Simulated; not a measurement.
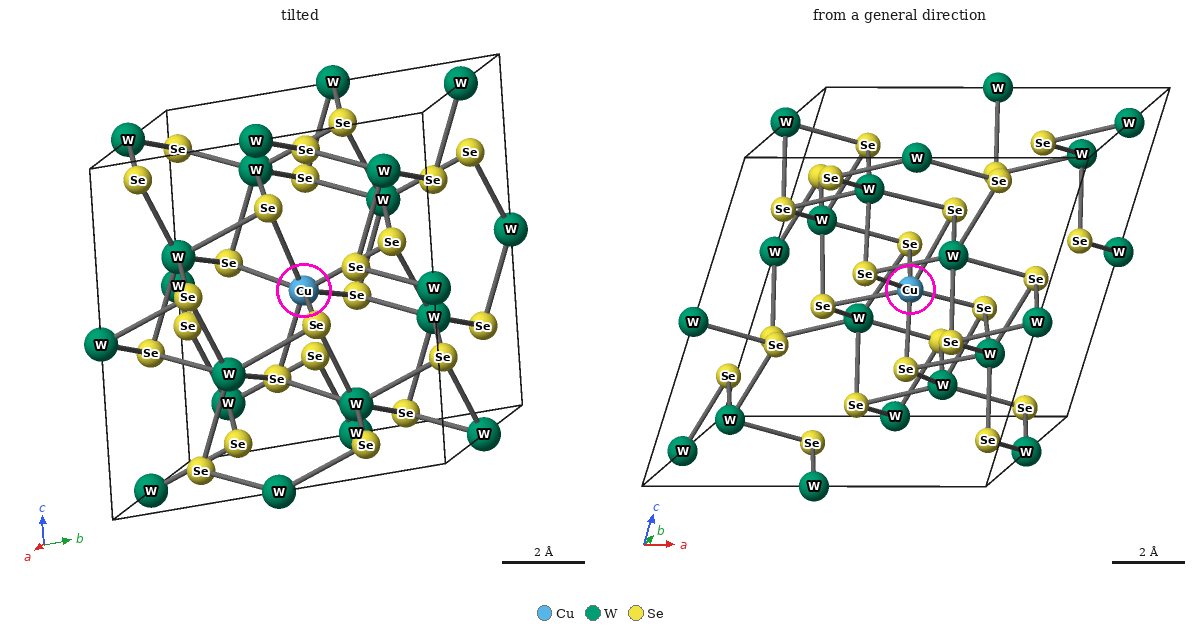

We look at a ball-and-stick model of the crystal slightly off an axis and from a general direction. The edges of the supercell are marked. The host is WSe₂, in a cell of 36 sites, and the cell is neutral. A ring marks the defect's site.

**What imperfection does the supercell contain?**

Copper on a tungsten site (a substitutional impurity). It is bonded to six Se in a distorted trigonal prismatic arrangement at about 2.3 to 2.6 Å. Some metal-metal contacts may not be counted.

The structure comes from a structure listed in the Materials Project, repeated into a supercell with a point defect put in. Earlier steps of the study, as a rule a relaxation of our own, may have changed the cell and positions, so they can lie some per cent off the listed ones. It was set up as input for a calculation with the program.

The PBE+D3(BJ) relaxation behind this (36 atoms in its input) was stopped at its time limit after 35 min of wall time on 4 threads of AMD EPYC 7R43 (Zen 3), with a peak memory of 5.3 GiB. The machine was shared, so the time is rough. The program was a development build.
